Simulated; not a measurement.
**LiRhO₂: a changed input and its effect**

System: LiRhO₂ (4 atoms in the cell).
Method of run 1: DFT PBE, scalar-relativistic, plane waves, PAW, no spin polarisation.

The structure derives from an entry of the Crystallography Open Database. Text and figures count atoms from 1; the logs count them from 0 in places.

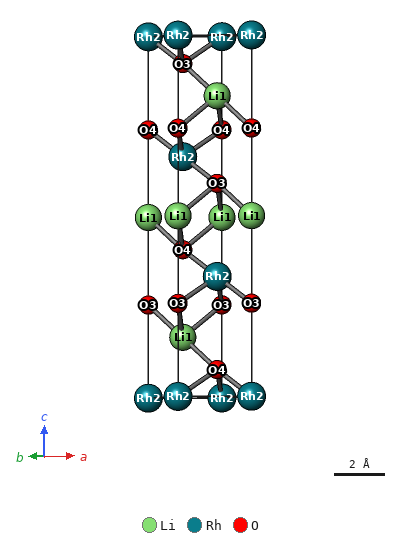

**Figure 1.** The structure (ball-and-stick view of the cell 3 times as large as that of the calculation, set on its symmetry axes, seen at an oblique angle; atoms are numbered from 1 in the order of the input). Near neighbours in the crystal (not all of them lie inside the picture): Li has 6 O at 2.20 Å; Rh has 6 O at 2.07 Å; O has 3 Li at 2.20 Å and 3 Rh at 2.07 Å.

## Input, run 1
```yaml
crystal:
  lattice:
    - [1.5083835846, 0.8708656685, 4.9120193122]
    - [-1.5083835846, 0.8708656685, 4.9120193122]
    - [0.0, -1.7417313374, 4.9120193121]
  atoms:
    - { symbol: Li, position: [0.5, 0.5, 0.5] }
    - { symbol: Rh, position: [0.0, 0.0, 0.0] }
    - { symbol: O, position: [0.2576090277, 0.2576090277, 0.2576090277] }
    - { symbol: O, position: [0.7423909723, 0.7423909723, 0.7423909723] }
basis:
  ecutwfc: 520.0
kpoints:
  mp_grid: { grid: [12, 12, 12] }
hamiltonian:
  xc: pbe
scf:
  occupations: { method: gaussian, width: 0.05 }
output:
  forces: true
  stress: true
  eigenvalues: true
```

Command:
```bash
dft run input.yaml --threads 1 --pin off --max-ram 2048MiB --backend cpu --events-out ev --progress --plain --runs-dir out
```

Hardware: 1 thread of Intel Xeon (Granite Rapids), 10 GiB of memory available, shared host.

## Output, shortened to warnings, some set-up lines, iterations and results (run 1)
```
Basis set: ecut = 520 eV, 1057 PW (Γ), FFT grids on a1−a3, a2−a3, a3, exchange–correlation on 48×48×80 points (8 copies of the dense FFT grid, shifted against one another)
Symmetry: 12 space group operations
k-points: 189 of 1728
Initial density: superposition of atomic densities (neutral atoms: chi_scale 0, normalization atom), corrected by the library's trained network
[...]
SCF iter   1: F=—  HF=-7742.357223 eV  |F-HF|=—  |Δ(HF+E_count)|=         —  Δρ=2.78e-3  dr2=1.13e-3  ethr=1.77e-3  ⟨swp⟩=6.0  Hψ=16656  notcnv=0
SCF iter   2: F=—  HF=-7742.358940 eV  |F-HF|=—  |Δ(HF+E_count)|=   1.72e-3  Δρ=1.30e-3  dr2=1.48e-4  ethr=3.52e-6  ⟨swp⟩=2.6  Hψ=8203  notcnv=0
SCF iter   3: F=—  HF=-7742.359105 eV  |F-HF|=—  |Δ(HF+E_count)|=   1.66e-4  Δρ=3.04e-4  dr2=8.41e-6  ethr=4.63e-7  ⟨swp⟩=2.0  Hψ=5482  notcnv=0
SCF iter   4: F=—  HF=-7742.359127 eV  |F-HF|=—  |Δ(HF+E_count)|=   2.12e-5  Δρ=5.16e-5  dr2=2.99e-7  ethr=2.63e-8  ⟨swp⟩=2.0  Hψ=6616  notcnv=0
SCF iter   5: F=-7742.359127 eV  HF=-7742.359127 eV  |F-HF|=1.90e-8  |Δ(HF+E_count)|=   4.23e-7  Δρ=1.20e-5  dr2=1.12e-8  ethr=9.33e-10  ⟨swp⟩=2.0  Hψ=6804  notcnv=0
SCF iter   6: F=-7742.359127 eV  HF=-7742.359127 eV  |F-HF|=6.37e-12  |Δ(HF+E_count)|=   2.19e-8  Δρ=1.16e-6  dr2=2.41e-10  ethr=3.51e-11  ⟨swp⟩=2.0  Hψ=11322  notcnv=0
SCF 1 converged in 6 iterations: F = -7742.359127 eV  dr2 = 2.41e-10
SCF converged after 6 iterations
Free energy (F): -7742.359127 eV
Harris-Foulkes:  -7742.359127 eV  (|F-HF|=6.37e-12)
Internal energy: -7742.359127 eV  (E = F + TS)
E sigma→0 (E₀):  -7742.359127 eV
Fermi energy:    12.244659 eV
--- Per-component energies (eV) ---
  E_band       = -296.321933
  E_kinetic    = 944.619387
  E_local      = -3273.003133  (includes V_loc(G=0)·N_el)
  E_nonlocal   = 419.810859
  E_hartree    = 1223.820797
  E_xc         = -379.503302
  E_vxc        = -479.797317  (∫ρ·V_xc dr)
  E_paw        = -3924.440942  (= ΣΔE_a)
  E_vpaw       = -355.594615  (= ΣTr[D̂ρ^β])
  E_aug_tail   = 0.001832  (compensation charges beyond the density's cutoff)
  E_ewald      = -2753.664625
  E_smearing   = -0.000000  (= −TS)
  E_closure    = -0.000000  (closes the sum)
  Σ components = -7742.359127   (vs F -7742.359127, Δ=0.00e0)
--- Forces (eV/Å), atoms counted from 1 ---
  atom   1  Li     0.00000000     0.00000000     0.00000000
  atom   2  Rh     0.00000000     0.00000000     0.00000000
  atom   3  O      0.00000000     0.00000000    -0.09260051
  atom   4  O     -0.00000000    -0.00000000     0.09260051
  max |Σ_I F_I| component: 2.78e-17 eV/Å
--- Stress (GPa, compression-positive) ---
        5.009295       0.000000       0.000000
        0.000000       5.009295       0.000000
        0.000000       0.000000      -3.089486
  P = ⅓ Tr σ = 2.3097 GPa (23.097 kbar)
```

The input of run 2 differs as follows (lines with − go, lines with + come):
```diff
-    - [1.5083835846, 0.8708656685, 4.9120193122]
-    - [-1.5083835846, 0.8708656685, 4.9120193122]
-    - [0.0, -1.7417313374, 4.9120193121]
+    - [1.5545585923, 0.8975248216, 4.6286335826]
+    - [-1.5545585923, 0.8975248216, 4.6286335826]
+    - [0.0, -1.7950496436, 4.6286335826]
```

Predict how the results change.

With the same functional and potentials, run 2 lies 7.3 meV per atom lower. The gap on the mesh goes from 1.38 to 1.33 eV. The pressure goes from 2.31 to −1.10 GPa. The largest force goes from 0.093 to 0.042 eV/Å. The number of SCF iterations is the same. The plane waves at Γ go from 1057 to 1031.

## Output, shortened to warnings, some set-up lines, iterations and results (run 2)
```
Basis set: ecut = 520 eV, 1031 PW (Γ), FFT grids on a1−a3, a2−a3, a3, exchange–correlation on 48×48×80 points (8 copies of the dense FFT grid, shifted against one another)
Symmetry: 12 space group operations
k-points: 189 of 1728
Initial density: superposition of atomic densities (neutral atoms: chi_scale 0, normalization atom), corrected by the library's trained network
[...]
SCF iter   1: F=—  HF=-7742.386479 eV  |F-HF|=—  |Δ(HF+E_count)|=         —  Δρ=3.22e-3  dr2=1.21e-3  ethr=1.77e-3  ⟨swp⟩=6.0  Hψ=16671  notcnv=0
SCF iter   2: F=—  HF=-7742.388277 eV  |F-HF|=—  |Δ(HF+E_count)|=   1.80e-3  Δρ=1.33e-3  dr2=1.42e-4  ethr=3.78e-6  ⟨swp⟩=2.6  Hψ=8209  notcnv=0
SCF iter   3: F=—  HF=-7742.388452 eV  |F-HF|=—  |Δ(HF+E_count)|=   1.75e-4  Δρ=3.39e-4  dr2=8.04e-6  ethr=4.44e-7  ⟨swp⟩=2.0  Hψ=5480  notcnv=0
SCF iter   4: F=—  HF=-7742.388459 eV  |F-HF|=—  |Δ(HF+E_count)|=   6.75e-6  Δρ=5.50e-5  dr2=5.28e-7  ethr=2.51e-8  ⟨swp⟩=2.0  Hψ=6615  notcnv=0
SCF iter   5: F=-7742.388459 eV  HF=-7742.388459 eV  |F-HF|=1.90e-8  |Δ(HF+E_count)|=   1.65e-7  Δρ=1.23e-5  dr2=1.21e-8  ethr=1.65e-9  ⟨swp⟩=2.0  Hψ=6804  notcnv=0
SCF iter   6: F=-7742.388459 eV  HF=-7742.388459 eV  |F-HF|=3.00e-10  |Δ(HF+E_count)|=   2.24e-8  Δρ=2.08e-6  dr2=7.32e-10  ethr=3.77e-11  ⟨swp⟩=2.0  Hψ=13057  notcnv=0
SCF 1 converged in 6 iterations: F = -7742.388459 eV  dr2 = 7.32e-10
SCF converged after 6 iterations
Free energy (F): -7742.388459 eV
Harris-Foulkes:  -7742.388459 eV  (|F-HF|=3.00e-10)
Internal energy: -7742.388459 eV  (E = F + TS)
E sigma→0 (E₀):  -7742.388459 eV
Fermi energy:    12.127648 eV
--- Per-component energies (eV) ---
  E_band       = -297.934427
  E_kinetic    = 943.240206
  E_local      = -3143.099530  (includes V_loc(G=0)·N_el)
  E_nonlocal   = 419.444934
  E_hartree    = 1158.526648
  E_xc         = -379.178625
  E_vxc        = -479.351430  (∫ρ·V_xc dr)
  E_paw        = -3924.144830  (= ΣΔE_a)
  E_vpaw       = -355.223869  (= ΣTr[D̂ρ^β])
  E_aug_tail   = 0.001742  (compensation charges beyond the density's cutoff)
  E_ewald      = -2817.179003
  E_smearing   = -0.000000  (= −TS)
  E_closure    = -0.000000  (closes the sum)
  Σ components = -7742.388459   (vs F -7742.388459, Δ=0.00e0)
--- Forces (eV/Å), atoms counted from 1 ---
  atom   1  Li    -0.00000000    -0.00000000     0.00000000
  atom   2  Rh     0.00000000    -0.00000000     0.00000000
  atom   3  O      0.00000000    -0.00000000     0.04240938
  atom   4  O      0.00000000     0.00000000    -0.04240938
  max |Σ_I F_I| component: 3.47e-18 eV/Å
--- Stress (GPa, compression-positive) ---
       -2.451114       0.000000       0.000000
        0.000000      -2.451114      -0.000000
        0.000000      -0.000000       1.591683
  P = ⅓ Tr σ = -1.1035 GPa (-11.035 kbar)
```

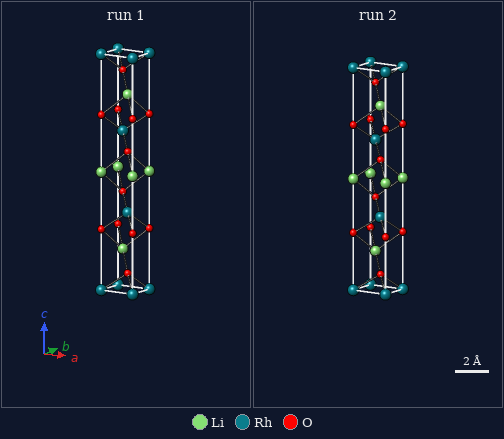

**Figure 2.** The two input geometries at one scale (ball-and-stick view of the cell 3 times as large as that of the calculation, set on its symmetry axes, seen slightly off an axis). No atom moves by more than 0.005 Å relative to the cell. The volume changes by +0.1 %, with a = b 3.017 → 3.109 Å (+3.1 %), c 14.736 → 13.886 Å (−5.8 %). Among the contacts that change: O–Rh 2.069 → 2.080 Å.

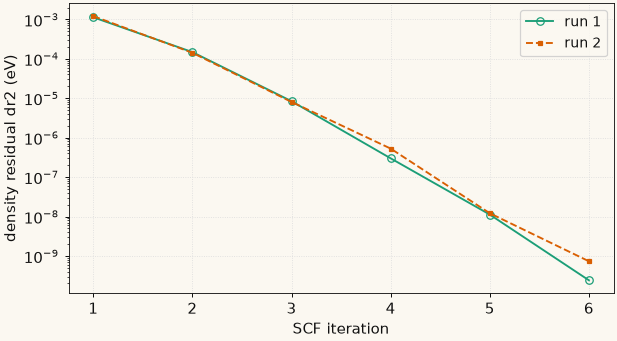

**Figure 3.** Convergence of the two runs: density residual dr2 against the SCF iteration. Run 1 takes 6 iterations in all, and run 2 takes 6.

## The two runs side by side

| quantity | run 1 | run 2 |
| --- | --- | --- |
| outcome | converged | converged |
| free energy per atom (eV) | −1935.5898 | −1935.5971 |
| gap on the mesh (eV) | 1.38 | 1.33 |
| pressure (GPa) | 2.31 | −1.10 |
| volume per atom (Å³) | 9.68 | 9.69 |
| largest force (eV/Å) | 0.093 | 0.042 |
| SCF iterations | 6 | 6 |
| irreducible k-points | 189 | 189 |
| plane waves at Γ | 1057 | 1031 |
| wall time (shared host) | 4.4 s | 4.7 s |
